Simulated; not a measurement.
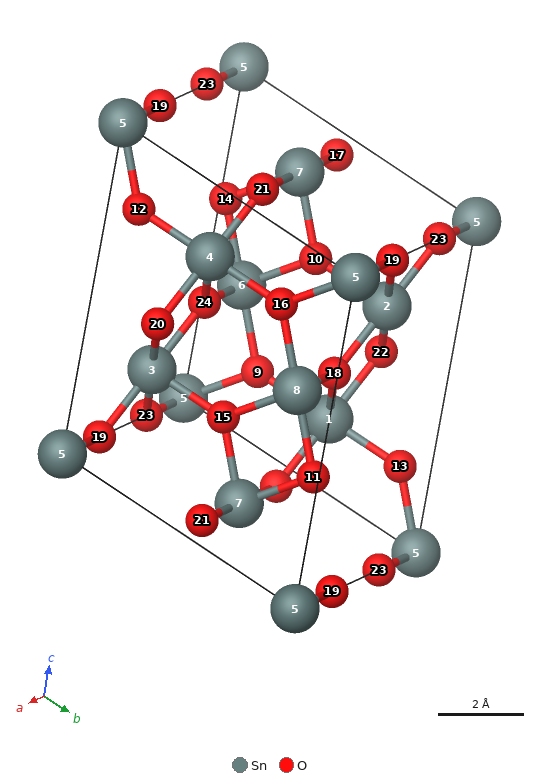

**Figure 1.** The input geometry (ball-and-stick view of the cell of the calculation, seen slightly off an axis; atoms are numbered from 1 in the order of the input). An atom can appear more than once, as a periodic image. Near neighbours in the periodic cell (some may lie outside the picture): Sn has 6 O at 2.09 Å; O has 3 Sn at 2.09 Å.

## Run report: SnO₂, single-point calculation

SnO₂ (P4₂/mnm, 24 atoms in the cell), computed with DFT PBE, scalar-relativistic, plane waves, PAW, no spin polarisation.

The structure derives from a Materials Project entry. It belongs to a series of runs on one base structure; here: the perfect crystal in a cell of 24 atoms. Figures and captions count atoms from 1; the log counts them from 0 in places.

What the program printed
```
Engine: dft, x86_64-unknown-linux-gnu
Pseudopotentials: kind: paw
Pseudopotential: Sn, paw, valence charge 14, recommended cutoff 420 eV (normal), Sn.paw
Pseudopotential: O, paw, valence charge 6, recommended cutoff 420 eV (normal), O.paw
Functional definition: PBE
  parameter kappa = 0.804
  parameter beta = 0.06672455060314922
  exchange = pbe_x(kappa = kappa, mu = beta*pi^2/3)
  correlation = pbe_c(beta = beta)
Crystal: 24 atoms, lattice volume = 301.819 Å³
Basis set: ecut = 420 eV, 5921 PW (Γ), exchange–correlation on 96×96×108 points (8 copies of the dense FFT grid, shifted against one another)
Bands: 128, of which v1, the nominal top of the filled ones, is band 104 counted from 1 (103 counted from 0)
Symmetry: 64 space group operations
Space group: P42/mnm (ITA 136), of the structure as read, at distance tolerance 6.7e-5 Å
k-points: 6 of 27
Non-local potential: Sn, projectors of the file, l = 0: 2, l = 1: 2, l = 2: 2, l = 3: 2
Non-local potential: O, projectors of the file, l = 0: 2, l = 1: 2, l = 2: 1
PAW form: soft (Blöchl's): semilocal exchange-correlation on the pseudo side does not see the compensation charge
PAW one-centre angular grid: Sn, 590 points (default); XC on 64 Gauss nodes
PAW one-centre angular grid: O, 110 points (default); XC on 64 Gauss nodes
Initial density: superposition of atomic densities (neutral atoms: chi_scale 0, normalization atom), corrected by the library's trained network
Initial wavefunctions: pseudopotential atomic-orbital guess
Functional: x = pbe(κ = 0.804, μ = 0.2195149727645171), c = pbe(β = 0.06672455060314922)
SCF iter   1: F=—  HF=-57271.868551 eV  |F-HF|=—  |Δ(HF+E_count)|=         —  Δρ=1.36e-3  dr2=2.64e-3  ethr=1.77e-3  ⟨swp⟩=5.8  Hψ=3011  notcnv=0  defer=18
preconditioner: auto → Resta (q_TF=auto, 2.564 Å⁻¹)  ε∞=3.6  [insulator: Δε(μ)=0.683 eV  Ē_g=19.258 eV  σ=0.010 eV  W_gap=1.00  n_scr=84 (ndim 8)  ℏωp=30.8 eV  f_vac=0.037  D(μ)=0.00/eV (n_scr^D=0)  ε∞_Penn≈3.6]
SCF iter   2: F=—  HF=-57271.872410 eV  |F-HF|=—  |Δ(HF+E_count)|=   3.86e-3  Δρ=6.73e-4  dr2=5.79e-4  ethr=1.27e-6  ⟨swp⟩=3.0  Hψ=1648  notcnv=0  defer=105
SCF iter   3: F=—  HF=-57271.873282 eV  |F-HF|=—  |Δ(HF+E_count)|=   8.72e-4  Δρ=3.26e-4  dr2=1.67e-4  ethr=2.78e-7  ⟨swp⟩=2.0  Hψ=950  notcnv=0  defer=105
SCF iter   4: F=—  HF=-57271.873597 eV  |F-HF|=—  |Δ(HF+E_count)|=   3.15e-4  Δρ=6.01e-5  dr2=1.16e-5  ethr=8.02e-8  ⟨swp⟩=2.0  Hψ=1000  notcnv=0  defer=105
SCF iter   5: F=—  HF=-57271.873538 eV  |F-HF|=—  |Δ(HF+E_count)|=   5.92e-5  Δρ=1.28e-5  dr2=3.29e-7  ethr=5.55e-9  ⟨swp⟩=3.2  Hψ=1288  notcnv=0  defer=105
SCF iter   6: F=-57271.873539 eV  HF=-57271.873539 eV  |F-HF|=2.12e-8  |Δ(HF+E_count)|=   6.85e-7  Δρ=4.12e-6  dr2=3.12e-8  ethr=4.81e-11  ⟨swp⟩=17.2  Hψ=6494  notcnv=0
SCF 1 converged in 6 iterations: F = -57271.873539 eV  dr2 = 3.12e-8
  greatest PAW one-centre occupation: 0.996 electrons in one spin orbital (limit 2), on the Sn atom at site 3 (counted from 0), in its partial waves of l = 2
```

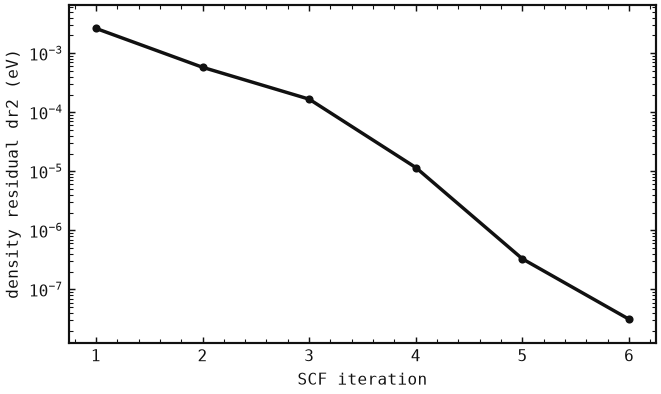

**Figure 2.** Convergence of the self-consistent field: density residual dr2 against the SCF iteration. The residual falls at every step.

```
SCF converged after 6 iterations
Free energy (F): -57271.873539 eV
Harris-Foulkes:  -57271.873539 eV  (|F-HF|=2.12e-8)
Internal energy: -57271.873539 eV  (E = F + TS)
E sigma→0 (E₀):  -57271.873539 eV
Fermi energy:    9.084348 eV
--- Per-component energies (eV) ---
  E_band       = -618.581556
  E_kinetic    = 4311.999759
  E_local      = -11853.297557  (includes V_loc(G=0)·N_el)
  E_nonlocal   = 535.380573
  E_hartree    = 6095.509756
  E_xc         = -4212.931044
  E_vxc        = -2246.587202  (∫ρ·V_xc dr)
  E_paw        = -35713.495091  (= ΣΔE_a)
  E_vpaw       = -3557.131600  (= ΣTr[D̂ρ^β])
  E_aug_tail   = 0.039456  (compensation charges beyond the density's cutoff)
  E_ewald      = -16435.079391
  E_smearing   = -0.000000  (= −TS)
  E_closure    = -0.000000  (closes the sum)
  Σ components = -57271.873539   (vs F -57271.873539, Δ=0.00e0)
--- Forces (eV/Å), atoms counted from 1 ---
  atom   1  Sn     0.00000000     0.00000000     0.00000000
  atom   2  Sn    -0.00000000     0.00000000     0.00000000
  atom   3  Sn    -0.00000000     0.00000000     0.00000000
  atom   4  Sn    -0.00000000     0.00000000     0.00000000
  atom   5  Sn     0.00000000    -0.00000000     0.00000000
  atom   6  Sn    -0.00000000    -0.00000000     0.00000000
  atom   7  Sn     0.00000000     0.00000000     0.00000000
  atom   8  Sn    -0.00000000    -0.00000000     0.00000000
  atom   9  O     -0.00033207     0.00033207     0.00000000
  atom  10  O     -0.00033207     0.00033207     0.00000000
  atom  11  O     -0.00033207     0.00033207     0.00000000
  atom  12  O     -0.00033207     0.00033207     0.00000000
  atom  13  O      0.00033207    -0.00033207    -0.00000000
  atom  14  O      0.00033207    -0.00033207    -0.00000000
  atom  15  O      0.00033207    -0.00033207     0.00000000
  atom  16  O      0.00033207    -0.00033207     0.00000000
  atom  17  O      0.00033207     0.00033207     0.00000000
  atom  18  O      0.00033207     0.00033207     0.00000000
  atom  19  O      0.00033207     0.00033207     0.00000000
  atom  20  O      0.00033207     0.00033207     0.00000000
  atom  21  O     -0.00033207    -0.00033207     0.00000000
  atom  22  O     -0.00033207    -0.00033207    -0.00000000
  atom  23  O     -0.00033207    -0.00033207    -0.00000000
  atom  24  O     -0.00033207    -0.00033207     0.00000000
  max |Σ_I F_I| component: 3.12e-17 eV/Å
--- Stress (GPa, compression-positive) ---
        0.005267      -0.000000       0.000000
       -0.000000       0.005267       0.000000
       -0.000000       0.000000      -0.022080
  P = ⅓ Tr σ = -0.0038 GPa (-0.038 kbar)
--- Band table (eV; the first three rows and the last of 6) ---
  k-point 0: bands = ["-12.2964", "-12.0798", "-12.0798", "-11.8470", "-11.8470", "-11.8470", "-11.8470", "-11.7924", "-11.7924", "-11.7924", "-11.7924", "-11.6538", "-11.6538", "-11.6386", "-11.4386", "-11.4126", "-11.4126", "-11.3399", "-11.3383", "-11.3383", "-11.3383", "-11.3383", "-11.3136", "-11.3043", "-11.3043", "-11.2659", "-11.2659", "-11.2659", "-11.2659", "-11.2633", "-11.2633", "-11.2631", "-11.2631", "-11.2631", "-11.2631", "-11.2446", "-11.2209", "-11.2209", "-11.2125", "-11.2125", "-9.9078", "-8.3448", "-8.3448", "-8.2524", "-8.2524", "-8.2524", "-8.2524", "-8.1965", "-8.1965", "-7.6172", "-7.6172", "-7.6172", "-7.6172", "-6.9130", "-6.9130", "-6.6795", "0.7853", "1.7090", "1.7090", "2.0236", "2.0236", "2.0236", "2.0236", "4.6796", "4.6796", "4.8516", "4.8516", "4.9734", "5.0472", "5.0472", "5.0794", "5.0794", "5.0794", "5.0794", "5.6210", "5.6210", "5.6210", "5.6210", "5.8425", "6.1281", "6.1281", "6.1281", "6.1281", "6.1775", "6.1775", "6.7645", "6.7766", "7.2220", "7.2220", "7.4942", "7.4942", "7.5646", "7.5646", "7.8996", "7.8996", "7.8996", "7.8996", "7.9292", "7.9292", "7.9292", "7.9292", "8.0079", "8.0079", "8.7439", "9.4248", "13.3292", "13.3292", "13.3292", "13.3292", "14.3433", "14.3433", "14.4486", "14.8229", "14.8229", "17.1664", "17.1664", "17.1664", "17.1664", "18.1174", "18.1174", "18.8856", "18.8886", "18.8886", "18.8886", "18.8886", "18.9697", "19.0636", "19.0636"]
  k-point 1: bands = ["-12.1836", "-12.0533", "-12.0533", "-12.0273", "-12.0273", "-11.9396", "-11.9396", "-11.9189", "-11.6887", "-11.6887", "-11.6110", "-11.6110", "-11.5259", "-11.4834", "-11.4711", "-11.4711", "-11.4068", "-11.4068", "-11.3972", "-11.3551", "-11.3050", "-11.3005", "-11.3005", "-11.2978", "-11.2844", "-11.2833", "-11.2833", "-11.2772", "-11.2723", "-11.2723", "-11.2596", "-11.2596", "-11.2501", "-11.2454", "-11.2392", "-11.2392", "-11.2360", "-11.2360", "-11.2204", "-11.2204", "-9.7535", "-9.2244", "-8.2934", "-8.2934", "-8.2035", "-8.2035", "-8.2026", "-8.2026", "-7.8532", "-7.8532", "-7.4454", "-7.2194", "-7.2194", "-7.0672", "-7.0672", "-6.8638", "0.7907", "0.9669", "1.1387", "1.1387", "3.0500", "3.0500", "3.2042", "4.1189", "4.1189", "4.6404", "4.7610", "5.0683", "5.0683", "5.0825", "5.0825", "5.1841", "5.1841", "5.2332", "5.8123", "5.8273", "5.8273", "5.8952", "5.8952", "6.0169", "6.1324", "6.1324", "6.2952", "6.2952", "6.5102", "6.5143", "6.5223", "6.5223", "6.6422", "6.6422", "7.6121", "7.6121", "7.7994", "7.7994", "7.8597", "7.8597", "7.8971", "7.8971", "7.9611", "7.9611", "7.9723", "8.0158", "8.0158", "8.5363", "10.9656", "12.9630", "13.1030", "13.1030", "13.1602", "13.1602", "14.8818", "15.0897", "15.8610", "15.8610", "16.1066", "16.1066", "17.2726", "17.4183", "17.4183", "17.6475", "17.7758", "17.7758", "19.1912", "19.1912", "19.1948", "19.1948", "19.3144", "19.3144"]
  k-point 2: bands = ["-12.2026", "-12.1738", "-12.0929", "-12.0460", "-12.0184", "-11.9465", "-11.8779", "-11.7562", "-11.7054", "-11.7025", "-11.6150", "-11.5680", "-11.5276", "-11.4806", "-11.4691", "-11.4500", "-11.4196", "-11.3853", "-11.3659", "-11.3599", "-11.3062", "-11.3051", "-11.3024", "-11.3018", "-11.2886", "-11.2848", "-11.2791", "-11.2680", "-11.2656", "-11.2654", "-11.2640", "-11.2572", "-11.2551", "-11.2518", "-11.2419", "-11.2402", "-11.2386", "-11.2256", "-11.2237", "-11.2204", "-9.6940", "-9.0073", "-8.7994", "-8.6918", "-8.2124", "-8.1690", "-8.1583", "-8.1268", "-8.0756", "-7.9240", "-7.2785", "-7.2546", "-7.0131", "-6.9634", "-6.8224", "-6.8114", "1.1580", "1.3632", "1.4954", "1.9397", "2.0702", "2.3233", "2.9036", "3.7923", "4.0966", "4.3533", "4.5469", "4.6111", "4.6568", "4.6690", "4.8175", "4.9291", "5.1889", "5.2028", "5.6077", "5.6176", "5.8185", "5.8833", "5.9272", "6.0508", "6.1041", "6.1094", "6.2117", "6.9792", "7.0208", "7.1229", "7.1936", "7.2308", "7.3316", "7.3460", "7.4829", "7.4946", "7.4950", "7.6572", "7.6602", "7.6715", "7.6932", "7.7523", "7.9073", "7.9480", "8.0079", "8.0870", "8.2198", "8.5084", "10.9318", "12.7396", "13.3343", "13.6822", "13.8024", "13.8642", "14.1633", "14.7559", "15.4155", "15.4385", "16.5057", "16.5357", "16.6997", "17.0228", "17.6783", "18.0847", "18.1921", "18.3023", "18.4844", "18.4868", "19.0931", "19.1680", "19.3220", "19.3242"]
  k-point 5: bands = ["-12.2049", "-12.2049", "-12.1516", "-11.9897", "-11.9897", "-11.9897", "-11.9897", "-11.8106", "-11.5924", "-11.5924", "-11.5924", "-11.5924", "-11.4746", "-11.4746", "-11.4345", "-11.4087", "-11.4078", "-11.4077", "-11.3406", "-11.3406", "-11.3406", "-11.3406", "-11.3084", "-11.3084", "-11.2945", "-11.2721", "-11.2721", "-11.2721", "-11.2721", "-11.2599", "-11.2590", "-11.2590", "-11.2538", "-11.2538", "-11.2538", "-11.2538", "-11.2181", "-11.2180", "-11.2109", "-11.2109", "-9.5790", "-8.7548", "-8.7337", "-8.7337", "-8.7337", "-8.7337", "-8.5161", "-8.5161", "-7.7162", "-7.1326", "-7.1326", "-7.1326", "-7.1326", "-6.9371", "-6.7788", "-6.7788", "1.5021", "1.8773", "1.8773", "2.2192", "2.2192", "2.2192", "2.2192", "3.3474", "3.6981", "3.6981", "4.2231", "4.2231", "4.2231", "4.2231", "4.7442", "4.7442", "5.3250", "5.3490", "5.5275", "5.5275", "5.5275", "5.5275", "6.2181", "6.3763", "6.5849", "7.0698", "7.0698", "7.1219", "7.1401", "7.1401", "7.1401", "7.1401", "7.4314", "7.4314", "7.4314", "7.4314", "7.5229", "7.5485", "7.5768", "7.5768", "7.8008", "7.8008", "8.0205", "8.0205", "8.0205", "8.0205", "8.0660", "8.3304", "11.4103", "13.5977", "13.6081", "13.6081", "13.6081", "13.6081", "14.5117", "14.5117", "15.2872", "15.4357", "16.7453", "16.7453", "17.1707", "17.1707", "17.1707", "17.1707", "17.9615", "17.9615", "17.9615", "17.9615", "19.1844", "19.2571", "19.2571", "19.4905"]
```

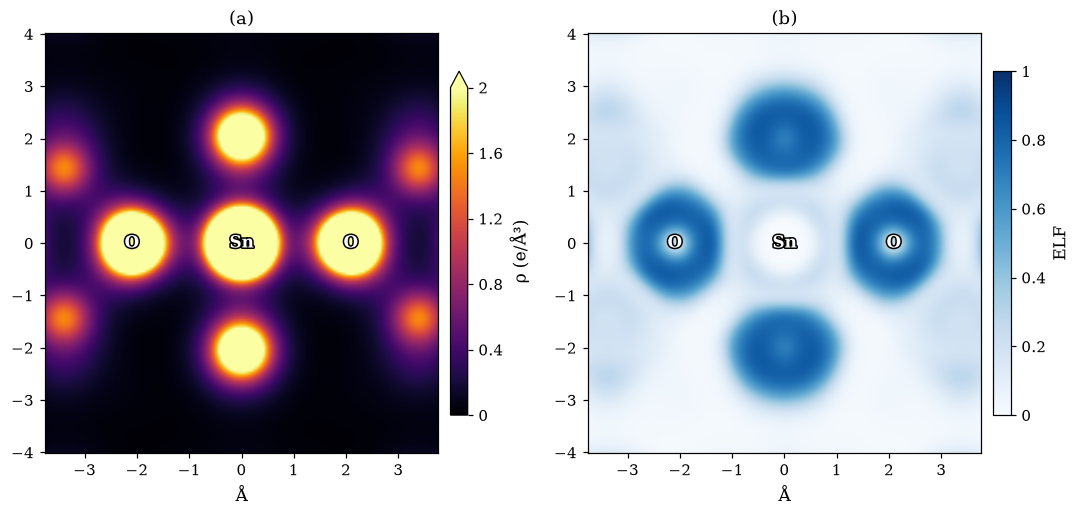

**Figure 3.** (a) valence charge density (pseudo); (b) electron localisation function on the (100) plane of the calculation cell. Atoms in the plane: Sn and O. Sn–O (2.09 Å): the density is about 0.61 e/Å³ at the midpoint; the ELF is about 0.25 at the midpoint. Away from the nuclei the density in this plane falls to 0.03 e/Å³ at its lowest. The plotted fields are those of the smooth pseudo-waves, so they aren't physical inside the PAW spheres.

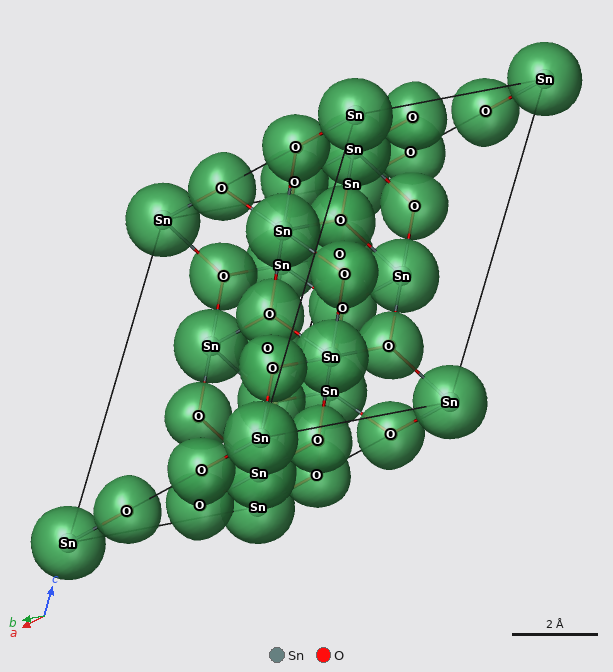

**Figure 4.** Isosurface of the valence pseudo-density at 0.8 e/Å³ (green), seen at an oblique angle. Sticks mark near contacts. The outline is the calculation cell. At this value the density breaks into separate islands; it holds about 75 % of the electrons treated as valence (semicore included). It is pinched off along the Sn–O (2.09 Å) contacts. On the grid the lowest density along these lines, outside the cores, is 0.63 e/Å³ (Sn–O, 2.09 Å).

The run was set up as follows.

The input
```yaml
crystal:
  lattice:
    - [-4.8271903414, -4.8271903414, 0.0]
    - [4.8271903414, -4.8271903414, 0.0]
    - [0.0, 4.8271903414, 6.4763045005]
  atoms:
    - { symbol: Sn, position: [0.125, 0.625, 0.25] }
    - { symbol: Sn, position: [0.375, 0.875, 0.75] }
    - { symbol: Sn, position: [0.625, 0.125, 0.25] }
    - { symbol: Sn, position: [0.875, 0.375, 0.75] }
    - { symbol: Sn, position: [0.0, 0.0, 0.0] }
    - { symbol: Sn, position: [0.25, 0.25, 0.5] }
    - { symbol: Sn, position: [0.5, 0.5, 0.0] }
    - { symbol: Sn, position: [0.75, 0.75, 0.5] }
    - { symbol: O, position: [0.125, 0.3184234768, 0.25] }
    - { symbol: O, position: [0.375, 0.5684234768, 0.75] }
    - { symbol: O, position: [0.625, 0.8184234768, 0.25] }
    - { symbol: O, position: [0.875, 0.0684234768, 0.75] }
    - { symbol: O, position: [0.125, 0.9315765232, 0.25] }
    - { symbol: O, position: [0.375, 0.1815765232, 0.75] }
    - { symbol: O, position: [0.625, 0.4315765232, 0.25] }
    - { symbol: O, position: [0.875, 0.6815765232, 0.75] }
    - { symbol: O, position: [0.1934234768, 0.5, 0.0] }
    - { symbol: O, position: [0.4434234768, 0.75, 0.5] }
    - { symbol: O, position: [0.6934234768, 0.0, 0.0] }
    - { symbol: O, position: [0.9434234768, 0.25, 0.5] }
    - { symbol: O, position: [0.8065765232, 0.5, 0.0] }
    - { symbol: O, position: [0.0565765232, 0.75, 0.5] }
    - { symbol: O, position: [0.3065765232, 0.0, 0.0] }
    - { symbol: O, position: [0.5565765232, 0.25, 0.5] }
basis:
  ecutwfc: 420
  xc_grid: 2
kpoints:
  mp_grid: { grid: [3, 3, 3], shift: [0.0, 0.0, 0.0] }
hamiltonian:
  xc: pbe
scf:
  occupations: { method: gaussian, width: 0.01 }
output:
  forces: true
  stress: true
  eigenvalues: true
  write_density: true
  write_potential: true
  elf: true
  volumetric_format: npy
```

Launch command:
```bash
dft run input.yaml --threads 4 --pin off --max-ram 10240MiB --backend cpu --events-out ev --progress --plain --runs-dir out
```

Results in brief

- outcome: converged
- space group (tolerance 0.01 Å): P4₂/mnm (136)
- electrons treated: 208
- free energy: −57271.8735 eV
- Fermi energy: 9.084 eV
- gap on the k-point mesh: 0.68 eV
- pressure: 0.00 GPa
- largest force (length of the vector): under 0.001 eV/Å
- hardware: 4 threads of Intel Xeon @ 2.50GHz (Skylake/Cascade Lake), 189 GiB of memory available, shared host
- wall time: 8.6 s (CPU time 30 s)
- peak memory: 1.1 GiB
